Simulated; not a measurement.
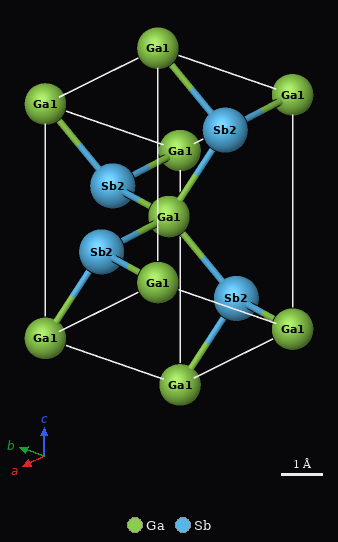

The structure (ball-and-stick view of the cell 2 times as large as that of the calculation, set on its symmetry axes, seen at an oblique angle; atoms are numbered from 1 in the order of the input). Near neighbours in the crystal (not all of them lie inside the picture): Ga has 4 Sb at 2.69 Å; Sb has 4 Ga at 2.69 Å.

## Single-point calculation, with input and output: GaSb (part 1 of 2)

- system: GaSb (2 atoms in the cell)
- method: DFT, HSE06, plane waves, PAW, no spin polarisation (unnamed code)

The structure derives from an entry of the Crystallography Open Database. The geometry comes from this level: r2SCAN (a point of a series of strains). It belongs to a series of runs on one base structure; here: uniaxial_z strain +3.7%. Figures and captions count atoms from 1; the log counts them from 0 in places.

Input
```yaml
crystal:
  lattice:
    - [0.0, 3.0658848221, 3.180242326]
    - [3.0658848221, 0.0, 3.180242326]
    - [3.0658848221, 3.0658848221, 0.0]
  atoms:
    - { symbol: Ga, position: [0.0, 0.0, 0.0] }
    - { symbol: Sb, position: [0.25, 0.25, 0.25] }
kpoints:
  mp_grid: { grid: [6, 6, 6] }
  band_path:
    path:
      - [0.0, 0.0, 0.0]
      - [-0.5, -0.5, 0.0]
      - [-0.375, -0.375, 0.25]
      - [-0.375, 0.0, 0.375]
      - [0.0, 0.0, 0.5]
      - [-0.5, -0.25, 0.25]
      - [-0.016113, -0.016113, 0.0]
    npoints: 1
hamiltonian:
  xc: hse06
scf:
  occupations: { method: fermi_dirac, width: 0.02 }
  n_extra_bands: 4
output:
  forces: true
  stress: true
  eigenvalues: true
  write_density: true
  write_potential: true
  elf: true
  volumetric_format: npy
```

Hardware: 4 threads of Arm Neoverse V1, 24 GiB of memory available, shared host.

Launched with:
```bash
dft run input.yaml --threads 4 --pin off --max-ram 4608MiB --backend cpu --events-out ev --progress --plain --runs-dir out
```

Log
```
Warning: output.stress: scf.convergence.dr2_threshold = 1e-7 eV (the SCF's general default) is looser than the 2e-10 eV advised for a printed stress (1e-10 eV for each atom of the cell: 2). What an SCF threshold leaves in a stress goes as its square root, and in the free energy as the threshold itself, and one threshold admits the most on a small cell: of the crystals measured, under no hybrid functional and no lock of the moments, on runs that ended without the residual-converged pass, on stresses that held no estimate of that error, the worst erred by over 100 MPa in a component at 1e-7 eV an atom and by under 5 at 1e-10. Set scf.convergence.dr2_threshold to 2e-10 eV or tighter. The threshold is an SCF's pass mark: one that does not reach it within its budget of iterations ends unconverged, or closes short of it on a stop that the run arms, and scf.convergence.dr2_threshold's page says what that costs each kind of run
Warning: output.stress: scf.exx.energy_threshold = 1e-6 eV is looser than the 2e-8 eV advised for a stress under a hybrid functional (1e-8 eV for each atom of the cell: 2). Every SCF of the exchange loop can meet its threshold on dr2 while the loop round them stops early: no threshold on dr2 bounds what that leaves in the stress. Set scf.exx.energy_threshold to 2e-8 eV or tighter. The threshold is the loop's pass mark: a loop that does not reach it within its budget of cycles ends unconverged, and scf.exx.energy_threshold's page has the law
scf.n_extra_bands = 4 over 14 filled bands (N_el = 28.0): the run solves 18 bands
Engine: dft, aarch64-unknown-linux-gnu
Pseudopotentials: kind: paw
Pseudopotential: Ga, paw, valence charge 13, recommended cutoff 420 eV (normal), Ga.paw
Pseudopotential: Sb, paw, valence charge 15, recommended cutoff 420 eV (normal), Sb.paw
Functional definition: HSE06
  parameter a = 0.25
  parameter omega = 0.11/bohr
  exchange = pbe_x - a*pbe_x_sr(omega) + a*exact_x_sr(omega)
  correlation = pbe_c
Crystal: 2 atoms, lattice volume = 59.786 Å³
Basis set: ecut = 420 eV, 1179 PW (Γ), exchange–correlation on 60×60×60 points (8 copies of the dense FFT grid, shifted against one another)
Bands: 18, of which v1, the nominal top of the filled ones, is band 14 counted from 1 (13 counted from 0)
Symmetry: 8 space group operations
Space group: I-4m2 (ITA 119), of the structure as read, at distance tolerance 3.9e-5 Å
k-points: 30 of 216 (time reversal used)
Non-local potential: Ga, projectors of the file, l = 0: 2, l = 1: 2, l = 2: 3, l = 3: 1
Non-local potential: Sb, projectors of the file, l = 0: 2, l = 1: 2, l = 2: 2, l = 3: 2
PAW form: soft (Blöchl's): semilocal exchange-correlation on the pseudo side does not see the compensation charge
PAW frozen core: Ga, regenerated for the run's functional, and the local potential with it (the file was generated under x = pbe(κ = 0.804, μ = 0.2195149727645171), c = pbe(β = 0.06672455060314922))
PAW frozen core: Sb, regenerated for the run's functional, and the local potential with it (the file was generated under x = pbe(κ = 0.804, μ = 0.2195149727645171), c = pbe(β = 0.06672455060314922))
PAW one-centre angular grid: Ga, 590 points (default); XC on 64 Gauss nodes
PAW one-centre angular grid: Sb, 590 points (default); XC on 64 Gauss nodes
Initial density: superposition of atomic densities (neutral atoms: chi_scale 0, normalization atom), corrected by the library's trained network
Initial wavefunctions: pseudopotential atomic-orbital guess
Functional: x = pbe(κ = 0.804, μ = 0.2195149727645171), c = pbe(β = 0.06672455060314922), warm-up for x = pbe(κ = 0.804, μ = 0.2195149727645171) + 0.25 (exact − pbe) at short range (hse, ω = 0.20786987370883472 Å⁻¹), c = pbe(β = 0.06672455060314922); HSE06 as pw.x's `hse` composes it (authors' and Libxc's form: `xc: wpbeh`)
SCF iter   1: F=—  HF=-10267.803501 eV  |F-HF|=—  |Δ(HF+E_count)|=         —  Δρ=1.05e-3  dr2=1.18e-3  ethr=1.77e-3  ⟨swp⟩=6.5  Hψ=2089  notcnv=0
preconditioner: auto → Kerker (q_TF=auto, 2.404 Å⁻¹)  [metal: Δε(μ)=0.000 eV  Ē_g=14.400 eV  σ=0.020 eV  W_gap=0.00  n_scr=14 (ndim 8)  ℏωp=20.4 eV  f_vac=0.101  D(μ)=0.23/eV (n_scr^D=0)]
SCF iter   2: F=—  HF=-10267.804086 eV  |F-HF|=—  |Δ(HF+E_count)|=   5.85e-4  Δρ=6.21e-4  dr2=5.15e-4  ethr=4.20e-6  ⟨swp⟩=4.0  Hψ=1694  notcnv=0
SCF iter   3: F=—  HF=-10267.804123 eV  |F-HF|=—  |Δ(HF+E_count)|=   3.69e-5  Δρ=3.80e-4  dr2=1.23e-4  ethr=1.84e-6  ⟨swp⟩=3.0  Hψ=1189  notcnv=0
SCF iter   4: F=—  HF=-10267.804098 eV  |F-HF|=—  |Δ(HF+E_count)|=   2.55e-5  Δρ=1.45e-4  dr2=2.48e-5  ethr=4.39e-7  ⟨swp⟩=4.0  Hψ=1476  notcnv=0
iter 5 solved again at ethr=5.81e-9 eV; its pass at ethr=8.87e-8 eV (dr2=1.63e-6 eV) is discarded
SCF iter   5: F=—  HF=-10267.804123 eV  |F-HF|=—  |Δ(HF+E_count)|=   2.53e-5  Δρ=4.67e-5  dr2=1.53e-6  ethr=5.81e-9  ⟨swp⟩=2.5  Hψ=2079  notcnv=0
SCF iter   6: F=—  HF=-10267.804126 eV  |F-HF|=—  |Δ(HF+E_count)|=   2.78e-6  Δρ=1.94e-5  dr2=1.95e-7  ethr=5.46e-9  ⟨swp⟩=3.0  Hψ=1207  notcnv=0
SCF iter   7: F=—  HF=-10267.804127 eV  |F-HF|=—  |Δ(HF+E_count)|=   7.42e-7  Δρ=5.98e-6  dr2=2.60e-8  ethr=6.95e-10  ⟨swp⟩=3.9  Hψ=1148  notcnv=0
SCF iter   8: F=—  HF=-10267.804127 eV  |F-HF|=—  |Δ(HF+E_count)|=   8.23e-8  Δρ=2.23e-6  dr2=6.06e-9  ethr=9.28e-11  ⟨swp⟩=3.1  Hψ=1091  notcnv=0
SCF iter   9: F=-10267.804127 eV  HF=-10267.804127 eV  |F-HF|=5.18e-10  |Δ(HF+E_count)|=   1.46e-8  Δρ=9.77e-7  dr2=7.17e-10  ethr=2.16e-11  ⟨swp⟩=3.8  Hψ=1208  notcnv=0
SCF 1 converged in 9 iterations: F = -10267.804127 eV  dr2 = 7.17e-10
  greatest PAW one-centre occupation: 0.995 electrons in one spin orbital (limit 2), on the Sb atom at site 1 (counted from 0), in its partial waves of l = 2
Initial density: handed on by an earlier stage of this run
Initial wavefunctions: those handed on with the density
Functional: x = pbe(κ = 0.804, μ = 0.2195149727645171) + 0.25 (exact − pbe) at short range (hse, ω = 0.20786987370883472 Å⁻¹), c = pbe(β = 0.06672455060314922); HSE06 as pw.x's `hse` composes it (authors' and Libxc's form: `xc: wpbeh`)
Exchange kernel: α = 0.2500, screened, ω = 0.2079 Å⁻¹, Wigner–Seitz truncation, v(0) = 1046.8636 eV·Å³, q-mesh 6×6×6, nearest image of the exchange supercell L = 26.01 Å, pair-density grid 18×18×18, without the augmentation charges, whose exchange is taken in its separable form by FFT convolution over the k-point mesh (sized by the pseudopotential files, 24×24×24 at the most), smooth part of the exact exchange by density-matrix convolution
Frozen-core exchange: fock
iter 1 solved again at ethr=5.45e-5 eV; its pass at ethr=1.00e-1 eV (dr2=1.53e-2 eV) is discarded
SCF iter   1: F=—  HF=-10272.641670 eV  |F-HF|=—  |Δ(HF+E_count)|=         —  Δρ=1.14e-2  dr2=3.00e-2  ethr=5.45e-5  ⟨swp⟩=4.7  Hψ=3029  notcnv=0
eigensolver tolerance schedule calibrated: the retry pair's looser diagonalisation under-reported the residual by θ = 0.44 (0.13/decade); ethr = c·dr2/N_el runs at the constant in force after the calibration composes with the one it found (an armed cap, an earlier calibration), c = 5.5e-2
preconditioner: auto → none  [insulator: Δε(μ)=0.250 eV  Ē_g=16.987 eV  σ=0.020 eV  W_gap=1.00  n_scr=14 (ndim 8)  ℏωp=20.4 eV  f_vac=0.096  D(μ)=0.00/eV (n_scr^D=0)]
SCF iter   2: F=—  HF=-10272.628103 eV  |F-HF|=—  |Δ(HF+E_count)|=   1.36e-2  Δρ=2.62e-3  dr2=3.16e-3  ethr=5.36e-5  ⟨swp⟩=4.0  Hψ=1517  notcnv=0
SCF iter   3: F=—  HF=-10272.637734 eV  |F-HF|=—  |Δ(HF+E_count)|=   9.63e-3  Δρ=2.90e-3  dr2=1.78e-3  ethr=3.92e-6  ⟨swp⟩=4.1  Hψ=1726  notcnv=0
SCF iter   4: F=—  HF=-10272.637565 eV  |F-HF|=—  |Δ(HF+E_count)|=   1.69e-4  Δρ=9.64e-4  dr2=2.00e-4  ethr=3.26e-6  ⟨swp⟩=3.0  Hψ=1113  notcnv=0
SCF iter   5: F=—  HF=-10272.637799 eV  |F-HF|=—  |Δ(HF+E_count)|=   2.34e-4  Δρ=2.37e-4  dr2=1.68e-5  ethr=3.59e-7  ⟨swp⟩=4.0  Hψ=1236  notcnv=0  defer=1
SCF iter   6: F=-10272.637793 eV  HF=-10272.637793 eV  |F-HF|=2.63e-7  |Δ(HF+E_count)|=   5.63e-6  Δρ=2.22e-5  dr2=2.39e-6  ethr=2.89e-8  ⟨swp⟩=4.0  Hψ=1544  notcnv=0
SCF 2 stopped early in 6 iterations: F = -10272.637793 eV  dr2 = 2.39e-6
hybrid outer 1: dexx = +1.122e-2 eV, tail = 5.09e-5 eV
Exchange kernel: α = 0.2500, screened, ω = 0.2079 Å⁻¹, Wigner–Seitz truncation, v(0) = 1046.8636 eV·Å³, q-mesh 6×6×6, nearest image of the exchange supercell L = 26.01 Å, pair-density grid 18×18×18, without the augmentation charges, whose exchange is taken in its separable form by FFT convolution over the k-point mesh (sized by the pseudopotential files, 24×24×24 at the most), smooth part of the exact exchange by density-matrix convolution
Frozen-core exchange: fock
SCF iter   1: F=—  HF=-10272.637658 eV  |F-HF|=—  |Δ(HF+E_count)|=         —  Δρ=3.54e-5  dr2=1.08e-6  ethr=9.10e-7  ⟨swp⟩=3.6  Hψ=1228  notcnv=0
preconditioner: auto → none  [insulator: Δε(μ)=0.386 eV  Ē_g=16.826 eV  σ=0.020 eV  W_gap=1.00  n_scr=14 (ndim 8)  ℏωp=20.4 eV  f_vac=0.095  D(μ)=0.00/eV (n_scr^D=0)]
SCF iter   2: F=—  HF=-10272.637659 eV  |F-HF|=—  |Δ(HF+E_count)|=   1.25e-6  Δρ=2.18e-5  dr2=3.37e-7  ethr=3.51e-9  ⟨swp⟩=4.0  Hψ=1632  notcnv=0
SCF iter   3: F=—  HF=-10272.637659 eV  |F-HF|=—  |Δ(HF+E_count)|=   7.98e-8  Δρ=9.93e-6  dr2=4.64e-8  ethr=1.12e-9  ⟨swp⟩=2.4  Hψ=992  notcnv=0
SCF iter   4: F=-10272.637659 eV  HF=-10272.637659 eV  |F-HF|=1.46e-10  |Δ(HF+E_count)|=   5.67e-9  Δρ=1.34e-6  dr2=3.74e-9  ethr=1.53e-10  ⟨swp⟩=3.2  Hψ=1217  notcnv=0  defer=2
SCF 3 converged in 4 iterations: F = -10272.637659 eV  dr2 = 3.74e-9
  Residual-converged pass: ⟨swp⟩=3.0  Hψ=1382  notcnv=0  max |occ|·‖R‖ = 2.2e-6 eV (tolerance 2.4e-6 eV)  dr2=3.77e-9  dr2_onsite=1.68e-10  max |Δocc| = 7.2e-14
```

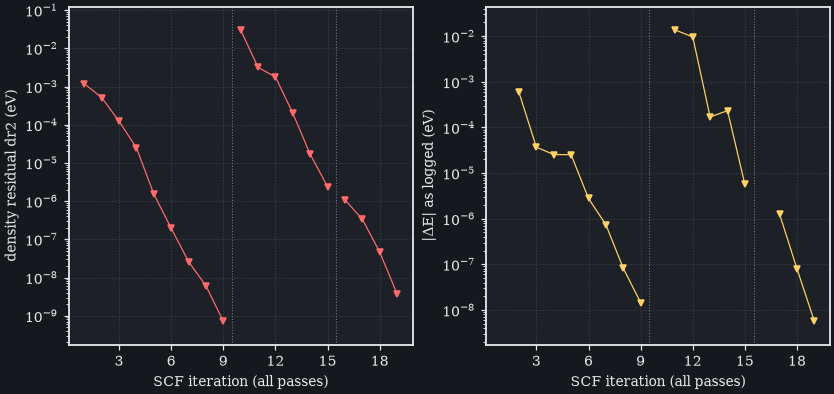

Convergence of the self-consistent field: density residual dr2 and size of the energy change against the SCF iteration. The run starts with a semilocal functional; after that each stretch between dotted lines is one SCF of the hybrid functional between two exact rebuilds of the exchange operator by the outer loop. Early passes are stopped at a loose threshold. The passes take 9, 6 and 4 iterations.

```
hybrid outer 2: dexx = +8.341e-7 eV, tail = 2.58e-8 eV, Δε = 2.74e-3 eV (about 8.69e-5 eV left of the loop's levels)
NSCF: frozen V_eff on 7 k-points
hybrid SCF converged: 2 outer / 10 inner (+9 warm-up), last move |dexx| = 8.34e-7 eV, tail = 2.58e-8 eV
Stability not checked: this state was not tested for a lower state beside it, because the functional holds exact exchange (a hybrid, or Hartree-Fock), whose exchange loop this test does not read (fock_operator; see scf.lower_state_search)
Free energy (F): -10272.637659 eV
Frozen-core exchange: fock
Harris-Foulkes:  -10272.637659 eV  (|F-HF|=1.46e-10)
Internal energy: -10272.637659 eV  (E = F + TS)
E sigma→0 (E₀):  -10272.637659 eV
Entropy (-TS):   -0.000000 eV (-0.000 meV/atom)
Fermi energy:    7.102482 eV
--- Per-component energies (eV) ---
  E_band       = -336.386280
  E_kinetic    = 320.746353
  E_local      = -3973.919712  (includes V_loc(G=0)·N_el)
  E_nonlocal   = 788.463363
  E_hartree    = 1829.925158
  E_xc         = -165.819720
  E_vxc        = -122.973475  (∫ρ·V_xc dr)
  E_exx        = -88.552015  (= α·E_x^exact, valence–valence)
  E_paw        = -6524.992049  (= ΣΔE_a)
  E_vpaw       = -831.448443  (= ΣTr[D̂ρ^β])
  E_aug_tail   = -0.000132  (compensation charges beyond the density's cutoff)
  E_ewald      = -2458.626456
  E_core_change = 0.137557  (= ΣΔE_core)
  E_smearing   = -0.000000  (= −TS)
  E_closure    = -0.000006  (closes the sum)
  Σ components = -10272.637659   (vs F -10272.637659, Δ=0.00e0)
--- Forces (eV/Å), atoms counted from 1 ---
  atom   1  Ga     0.00000000     0.00000000    -0.00000000
  atom   2  Sb    -0.00000000     0.00000000     0.00000000
  max |Σ_I F_I| component: 2.78e-17 eV/Å
--- Stress (GPa, compression-positive) ---
       -1.011175       0.000000      -0.000000
        0.000000      -1.011175       0.000000
        0.000000       0.000000      -2.976092
  P = ⅓ Tr σ = -1.6661 GPa (-16.661 kbar)
--- Band table (eV; the first three rows and the last of 30) ---
```

Timing: the HSE06 single point behind this (2 atoms in its input) needed 58 s of wall time on 4 threads of Arm Neoverse V1. The machine was shared with other jobs. The unnamed code was a development build.
